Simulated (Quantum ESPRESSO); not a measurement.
**Projected density-of-states run, with input and output: ZrO2 (part 1 of 2)**

The run: projected density-of-states run of ZrO2 (3 atoms in the cell). Method and program: Kohn-Sham DFT of a periodic cell, PBE, DFT+U, SSSP 1.3 efficiency PBE, no spin polarisation (Quantum ESPRESSO 7.5).

The structure derives from a Materials Project entry.

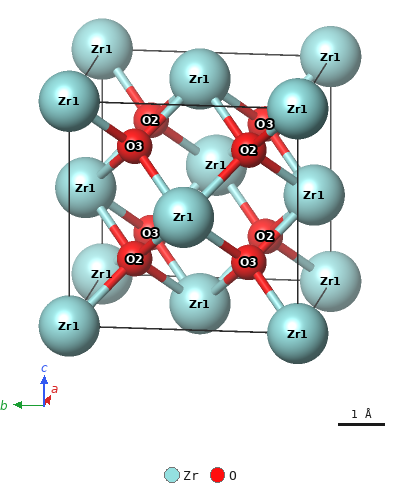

**Figure 1.** The structure (ball-and-stick view of the cell 4 times as large as that of the calculation, set on its symmetry axes, seen at an oblique angle; atoms are numbered from 1 in the order of the input). An atom can appear more than once, as a periodic image. Near neighbours in the periodic cell (some may lie outside the picture): Zr has 8 O at 2.20 Å; O has 4 Zr at 2.20 Å.

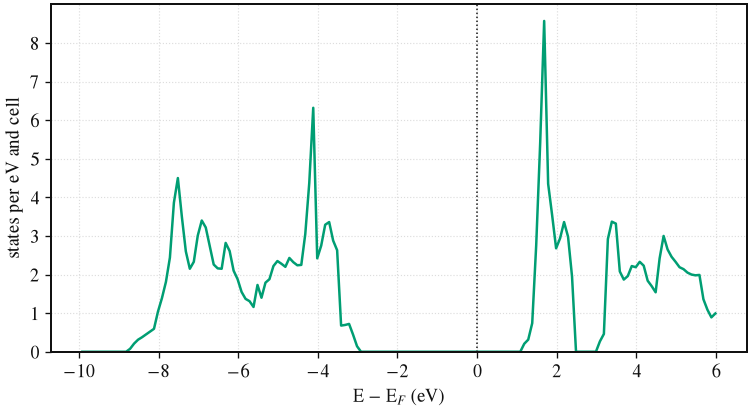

**Figure 2.** Density of states from the levels on the mesh of the run, whose fine structure reflects that mesh, with energies from the Fermi level of the run. At the top of the window the curve may fall because the computed bands end.

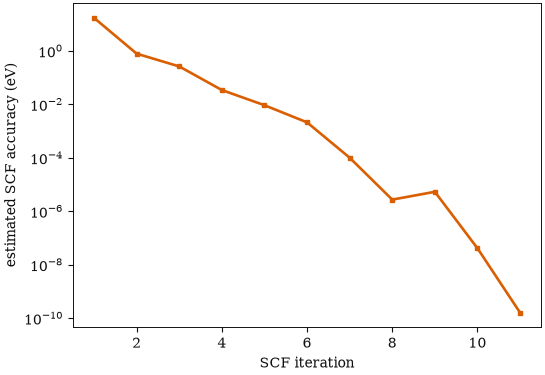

**Figure 3.** Convergence of the self-consistent field: estimated SCF accuracy against the iteration. The field takes 11 iterations in all.

The input and output of the run follow.

**The input**
```
&CONTROL
  calculation = 'scf'
  prefix = 'pwscf'
  outdir = './tmp'
  pseudo_dir = './pseudo'
  tprnfor = .true.
  tstress = .true.
  disk_io = 'low'
/
&SYSTEM
  ibrav = 0
  nat = 3
  ntyp = 2
  ecutwfc = 55
  ecutrho = 440
  nbnd = 22
  occupations = 'smearing'
  smearing = 'fd'
  degauss = 0.00367493
/
&ELECTRONS
  conv_thr = 6d-10
  electron_maxstep = 120
  mixing_beta = 0.3
/
ATOMIC_SPECIES
Zr    91.2240 Zr_pbe_v1.uspp.F.UPF
O     15.9990 O.pbe-n-kjpaw_psl.0.1.UPF
CELL_PARAMETERS angstrom
   0.0000000000    2.5450727058    2.5450727058
   2.5450727058    0.0000000000    2.5450727058
   2.5450727058    2.5450727058    0.0000000000
ATOMIC_POSITIONS angstrom
Zr     0.0000000000    0.0000000000    0.0000000000
O      3.8176090587    3.8176090587    3.8176090587
O      1.2725363529    1.2725363529    1.2725363529
K_POINTS automatic
9 9 9 0 0 0
HUBBARD {ortho-atomic}
U Zr-4d 3.0
```

**File pp_density.in**
```
&INPUTPP
  prefix = 'pwscf'
  outdir = './tmp'
  filplot = 'density.dat'
  plot_num = 0
/
&PLOT
  nfile = 1
  filepp(1) = 'density.dat'
  iflag = 3
  output_format = 6
  fileout = 'density.cube'
/
```

**File pp_potential.in**
```
&INPUTPP
  prefix = 'pwscf'
  outdir = './tmp'
  filplot = 'potential.dat'
  plot_num = 11
/
&PLOT
  nfile = 1
  filepp(1) = 'potential.dat'
  iflag = 3
  output_format = 6
  fileout = 'potential.cube'
/
```

**File nscf.in**
```
&CONTROL
  calculation = 'nscf'
  prefix = 'pwscf'
  outdir = './tmp'
  pseudo_dir = './pseudo'
  disk_io = 'low'
/
&SYSTEM
  ibrav = 0
  nat = 3
  ntyp = 2
  ecutwfc = 55
  ecutrho = 440
  nbnd = 22
  occupations = 'tetrahedra_opt'
/
&ELECTRONS
  conv_thr = 1d-08
  electron_maxstep = 120
  mixing_beta = 0.3
  startingwfc = 'random'
/
ATOMIC_SPECIES
Zr    91.2240 Zr_pbe_v1.uspp.F.UPF
O     15.9990 O.pbe-n-kjpaw_psl.0.1.UPF
CELL_PARAMETERS angstrom
   0.0000000000    2.5450727058    2.5450727058
   2.5450727058    0.0000000000    2.5450727058
   2.5450727058    2.5450727058    0.0000000000
ATOMIC_POSITIONS angstrom
Zr     0.0000000000    0.0000000000    0.0000000000
O      3.8176090587    3.8176090587    3.8176090587
O      1.2725363529    1.2725363529    1.2725363529
K_POINTS automatic
14 14 14 0 0 0
HUBBARD {ortho-atomic}
U Zr-4d 3.0
```

**File projwfc.in**
```
&PROJWFC
  prefix = 'pwscf'
  outdir = './tmp'
  filpdos = 'p'
  Emin = -2
  Emax = 23
  DeltaE = 0.05
/
```

Launch command:
```bash
OMP_NUM_THREADS=1 pw.x -in pw.in > pw.out
OMP_NUM_THREADS=1 pp.x -in pp_density.in > pp_density.out
OMP_NUM_THREADS=1 pp.x -in pp_potential.in > pp_potential.out
OMP_NUM_THREADS=1 pw.x -in nscf.in > nscf.out
OMP_NUM_THREADS=1 projwfc.x -in projwfc.in > projwfc.out
```

**Log**
```
This program is part of the open-source Quantum ESPRESSO suite
     for quantum simulation of materials; please cite
         "P. Giannozzi et al., J. Phys.:Condens. Matter 21 395502 (2009);
         "P. Giannozzi et al., J. Phys.:Condens. Matter 29 465901 (2017);
         "P. Giannozzi et al., J. Chem. Phys. 152 154105 (2020);
          URL
     in publications or presentations arising from this work. More details at

     file O.pbe-n-kjpaw_psl.0.1.UPF: wavefunction(s)  2P renormalized
     Message from routine setup:
     using ibrav=0 with symmetry is DISCOURAGED, use correct ibrav instead

     G-vector sticks info
     --------------------
     sticks:   dense  smooth     PW     G-vecs:    dense   smooth      PW
     Sum        1393     703    211                34621    12195    2085

     Using Slab Decomposition

     bravais-lattice index     =            0
     lattice parameter (alat)  =       6.8016  a.u.
     unit-cell volume          =     222.4985 (a.u.)^3
     number of atoms/cell      =            3
     number of atomic types    =            2
     number of electrons       =        24.00
     number of Kohn-Sham states=           22
     kinetic-energy cutoff     =      55.0000  Ry
     charge density cutoff     =     440.0000  Ry
     scf convergence threshold =      6.0E-10
     mixing beta               =       0.3000
     number of iterations used =            8  plain     mixing
     Exchange-correlation= SLA  PW   PBX  PBC
                           (   1   4   3   4   0   0   0)
     Hubbard projectors: ortho-atomic
     Hubbard parameters of DFT+U (Dudarev formulation) in eV:
     U(Zr-4d) =  3.0000

     Internal variables: lda_plus_u =T, lda_plus_u_kind = 0

     Internal variables: orbital_resolved =F, hub_pot_fix =F, apply_U = F

     celldm(1)=   6.801647  celldm(2)=   0.000000  celldm(3)=   0.000000
     celldm(4)=   0.000000  celldm(5)=   0.000000  celldm(6)=   0.000000

     crystal axes: (cart. coord. in units of alat)
               a(1) = (   0.000000   0.707107   0.707107 )
               a(2) = (   0.707107   0.000000   0.707107 )
               a(3) = (   0.707107   0.707107   0.000000 )

     reciprocal axes: (cart. coord. in units 2 pi/alat)
               b(1) = ( -0.707107  0.707107  0.707107 )
               b(2) = (  0.707107 -0.707107  0.707107 )
               b(3) = (  0.707107  0.707107 -0.707107 )

     PseudoPot. # 1 for Zr read from file:
     Zr_pbe_v1.uspp.F.UPF
     Pseudo is Ultrasoft + core correction, Zval = 12.0
     Generated by new atomic code, or converted to UPF format
     Using radial grid of  887 points,  6 beta functions with:
                l(1) =   0
                l(2) =   0
                l(3) =   1
                l(4) =   1
                l(5) =   2
                l(6) =   2
     Q(r) pseudized with  6 coefficients,  rinner =    1.200   1.200   1.200
                                                       1.200   1.200

     PseudoPot. # 2 for O  read from file:
     O.pbe-n-kjpaw_psl.0.1.UPF
     Pseudo is Projector augmented-wave + core cor, Zval =  6.0
     Generated using "atomic" code by A. Dal Corso  v.5.0.99 svn rev. 10869
     Shape of augmentation charge: BESSEL
     Using radial grid of 1095 points,  4 beta functions with:
                l(1) =   0
                l(2) =   0
                l(3) =   1
                l(4) =   1
     Q(r) pseudized with 0 coefficients

     atomic species   valence    mass     pseudopotential
     Zr               12.00    91.22400     Zr( 1.00)
     O                 6.00    15.99900     O ( 1.00)

     48 Sym. Ops., with inversion, found

   Cartesian axes

     site n.     atom                  positions (alat units)
         1        Zr     tau(   1) = (   0.0000000   0.0000000   0.0000000  )
         2        O      tau(   2) = (   1.0606602   1.0606602   1.0606602  )
         3        O      tau(   3) = (   0.3535534   0.3535534   0.3535534  )

     number of k points=    35  Fermi-Dirac smearing, width (Ry)=  0.0037
                       cart. coord. in units 2pi/alat
        k(    1) = (   0.0000000   0.0000000   0.0000000), wk =   0.0027435
        k(    2) = (   0.0785674   0.0785674  -0.0785674), wk =   0.0219479
        k(    3) = (   0.1571348   0.1571348  -0.1571348), wk =   0.0219479
        k(    4) = (   0.2357023   0.2357023  -0.2357023), wk =   0.0219479
        k(    5) = (   0.3142697   0.3142697  -0.3142697), wk =   0.0219479
        k(    6) = (   0.1571348   0.0000000  -0.0000000), wk =   0.0164609
        k(    7) = (   0.2357023   0.0785674  -0.0785674), wk =   0.0658436
        k(    8) = (   0.3142697   0.1571348  -0.1571348), wk =   0.0658436
        k(    9) = (   0.3928371   0.2357023  -0.2357023), wk =   0.0658436
        k(   10) = (  -0.2357023  -0.3928371   0.3928371), wk =   0.0658436
        k(   11) = (  -0.1571348  -0.3142697   0.3142697), wk =   0.0658436
        k(   12) = (  -0.0785674  -0.2357023   0.2357023), wk =   0.0658436
        k(   13) = (  -0.0000000  -0.1571348   0.1571348), wk =   0.0329218
        k(   14) = (   0.3142697   0.0000000  -0.0000000), wk =   0.0164609
        k(   15) = (   0.3928371   0.0785674  -0.0785674), wk =   0.0658436
        k(   16) = (   0.4714045   0.1571348  -0.1571348), wk =   0.0658436
        k(   17) = (  -0.1571348  -0.4714045   0.4714045), wk =   0.0658436
        k(   18) = (  -0.0785674  -0.3928371   0.3928371), wk =   0.0658436
        k(   19) = (  -0.0000000  -0.3142697   0.3142697), wk =   0.0329218
        k(   20) = (   0.4714045   0.0000000  -0.0000000), wk =   0.0164609
        k(   21) = (   0.5499719   0.0785674  -0.0785674), wk =   0.0658436
        k(   22) = (  -0.0785674  -0.5499719   0.5499719), wk =   0.0658436
        k(   23) = (  -0.0000000  -0.4714045   0.4714045), wk =   0.0329218
        k(   24) = (   0.6285394   0.0000000  -0.0000000), wk =   0.0164609
        k(   25) = (  -0.0000000  -0.6285394   0.6285394), wk =   0.0329218
        k(   26) = (   0.3142697   0.1571348  -0.0000000), wk =   0.0658436
        k(   27) = (   0.3928371   0.2357023  -0.0785674), wk =   0.1316872
        k(   28) = (  -0.2357023  -0.3928371   0.5499719), wk =   0.1316872
        k(   29) = (   0.4714045   0.1571348  -0.0000000), wk =   0.0658436
        k(   30) = (  -0.1571348  -0.4714045   0.6285394), wk =   0.1316872
        k(   31) = (  -0.0785674  -0.3928371   0.5499719), wk =   0.1316872
        k(   32) = (  -0.0000000  -0.3142697   0.4714045), wk =   0.0658436
        k(   33) = (  -0.0785674  -0.5499719   0.7071068), wk =   0.0658436
        k(   34) = (  -0.0000000  -0.4714045   0.6285394), wk =   0.0658436
        k(   35) = (  -0.0785674  -0.3928371   0.7071068), wk =   0.0658436

     Dense  grid:    34621 G-vectors     FFT dimensions: (  45,  45,  45)

     Smooth grid:    12195 G-vectors     FFT dimensions: (  36,  36,  36)

     Check: negative core charge=   -0.000002

     Initial potential from superposition of free atoms

     starting charge      23.9978, renormalised to      24.0000

     negative rho (up, down):  5.990E-02 0.000E+00

     STARTING HUBBARD OCCUPATIONS:

     =================== HUBBARD OCCUPATIONS ===================
     ------------------------ ATOM    1 ------------------------
     Tr[ns(  1)] =   2.00000
     eigenvalues:
       0.200  0.200  0.200  0.200  0.200
     eigenvectors (columns):
       1.000  0.000  0.000  0.000  0.000
       0.000  1.000  0.000  0.000  0.000
       0.000  0.000  1.000  0.000  0.000
       0.000  0.000  0.000  1.000  0.000
       0.000  0.000  0.000  0.000  1.000
     occupation matrix ns (before diag.):
       0.200  0.000  0.000  0.000  0.000
       0.000  0.200  0.000  0.000  0.000
       0.000  0.000  0.200  0.000  0.000
       0.000  0.000  0.000  0.200  0.000
       0.000  0.000  0.000  0.000  0.200

     Number of occupied Hubbard levels =    2.0000

     Atomic wfc used for Hubbard projectors are orthogonalized

     Starting wfcs are   21 randomized atomic wfcs +    1 random wfcs

     Self-consistent Calculation

     iteration #  1     ecut=    55.00 Ry     beta= 0.30
     Davidson diagonalization with overlap
     ethr =  1.00E-02,  avg # of iterations =  4.4

     =================== HUBBARD OCCUPATIONS ===================
     ------------------------ ATOM    1 ------------------------
     Tr[ns(  1)] =   1.18826
     eigenvalues:
       0.064  0.064  0.156  0.156  0.156
     eigenvectors (columns):
       0.226 -0.974 -0.000 -0.000 -0.000
       0.000 -0.000  0.222  0.033  0.974
       0.000 -0.000  0.657 -0.743 -0.125
      -0.974 -0.226  0.000  0.000  0.000
      -0.000  0.000 -0.720 -0.668  0.187
     occupation matrix ns (before diag.):
       0.064 -0.000 -0.000  0.000  0.000
      -0.000  0.156 -0.000  0.000  0.000
      -0.000 -0.000  0.156  0.000  0.000
       0.000  0.000  0.000  0.064 -0.000
       0.000  0.000  0.000 -0.000  0.156

     Number of occupied Hubbard levels =    1.1883

     negative rho (up, down):  6.139E-02 0.000E+00

     total energy              =    -182.58979192 Ry
     estimated scf accuracy    <       1.22057552 Ry

     iteration #  2     ecut=    55.00 Ry     beta= 0.30
     Davidson diagonalization with overlap
     ethr =  5.09E-03,  avg # of iterations =  1.4

     negative rho (up, down):  6.293E-02 0.000E+00

     total energy              =    -182.75402005 Ry
     estimated scf accuracy    <       0.05718996 Ry

     iteration #  3     ecut=    55.00 Ry     beta= 0.30
     Davidson diagonalization with overlap
     ethr =  2.38E-04,  avg # of iterations =  2.3

     negative rho (up, down):  6.525E-02 0.000E+00

     total energy              =    -182.76382910 Ry
     estimated scf accuracy    <       0.01889905 Ry

     iteration #  4     ecut=    55.00 Ry     beta= 0.30
     Davidson diagonalization with overlap
     ethr =  7.87E-05,  avg # of iterations =  2.7

     negative rho (up, down):  6.592E-02 0.000E+00

     total energy              =    -182.76469656 Ry
     estimated scf accuracy    <       0.00246372 Ry

     iteration #  5     ecut=    55.00 Ry     beta= 0.30
     Davidson diagonalization with overlap
     ethr =  1.03E-05,  avg # of iterations =  4.1

     negative rho (up, down):  6.585E-02 0.000E+00

     total energy              =    -182.76538247 Ry
     estimated scf accuracy    <       0.00067954 Ry

     iteration #  6     ecut=    55.00 Ry     beta= 0.30
     Davidson diagonalization with overlap
     ethr =  2.83E-06,  avg # of iterations =  1.5

     negative rho (up, down):  6.578E-02 0.000E+00

     total energy              =    -182.76536250 Ry
     estimated scf accuracy    <       0.00015504 Ry

     iteration #  7     ecut=    55.00 Ry     beta= 0.30
     Davidson diagonalization with overlap
     ethr =  6.46E-07,  avg # of iterations =  1.2

     negative rho (up, down):  6.571E-02 0.000E+00

     total energy              =    -182.76537920 Ry
     estimated scf accuracy    <       0.00000748 Ry

     iteration #  8     ecut=    55.00 Ry     beta= 0.30
     Davidson diagonalization with overlap
     ethr =  3.12E-08,  avg # of iterations =  1.4

     negative rho (up, down):  6.570E-02 0.000E+00

     total energy              =    -182.76537986 Ry
     estimated scf accuracy    <       0.00000020 Ry

     iteration #  9     ecut=    55.00 Ry     beta= 0.30
     Davidson diagonalization with overlap
     ethr =  8.27E-10,  avg # of iterations =  2.9

     negative rho (up, down):  6.570E-02 0.000E+00

     total energy              =    -182.76537994 Ry
     estimated scf accuracy    <       0.00000039 Ry

     iteration # 10     ecut=    55.00 Ry     beta= 0.30
     Davidson diagonalization with overlap
     ethr =  8.27E-10,  avg # of iterations =  2.2

     negative rho (up, down):  6.571E-02 0.000E+00

     total energy              =    -182.76538000 Ry
     estimated scf accuracy    <          3.0E-09 Ry

     iteration # 11     ecut=    55.00 Ry     beta= 0.30
     Davidson diagonalization with overlap
     ethr =  1.27E-11,  avg # of iterations =  2.5

     negative rho (up, down):  6.571E-02 0.000E+00

     End of self-consistent calculation

     =================== HUBBARD OCCUPATIONS ===================
     ------------------------ ATOM    1 ------------------------
     Tr[ns(  1)] =   1.97318
     eigenvalues:
       0.115  0.115  0.252  0.252  0.252
     eigenvectors (columns):
       0.099 -0.995 -0.000  0.000 -0.000
       0.000 -0.000  0.226 -0.953 -0.201
       0.000 -0.000  0.640  0.301 -0.707
      -0.995 -0.099  0.000 -0.000  0.000
      -0.000  0.000 -0.734 -0.031 -0.678
     occupation matrix ns (before diag.):
       0.115 -0.000 -0.000  0.000  0.000
      -0.000  0.252 -0.000  0.000  0.000
      -0.000 -0.000  0.252  0.000  0.000
       0.000  0.000  0.000  0.115 -0.000
       0.000  0.000  0.000 -0.000  0.252

     Number of occupied Hubbard levels =    1.9732

          k = 0.0000 0.0000 0.0000 (  1471 PWs)   bands (ev):

   -36.1349 -13.9252 -13.9252 -13.9252  -5.7210  -3.1089   7.4242   7.4242
     7.4242  11.9755  11.9755  11.9755  16.6222  16.6222  18.9205  22.0305
    22.0305  22.0305  26.6555  26.6555  26.6555  34.9275

          k = 0.0786 0.0786-0.0786 (  1501 PWs)   bands (ev):
```

Cost: a run of the Quantum ESPRESSO calculation behind this (3 atoms in its input) took 95 s of wall time on one thread of Arm Neoverse V1. The host was shared with other jobs.
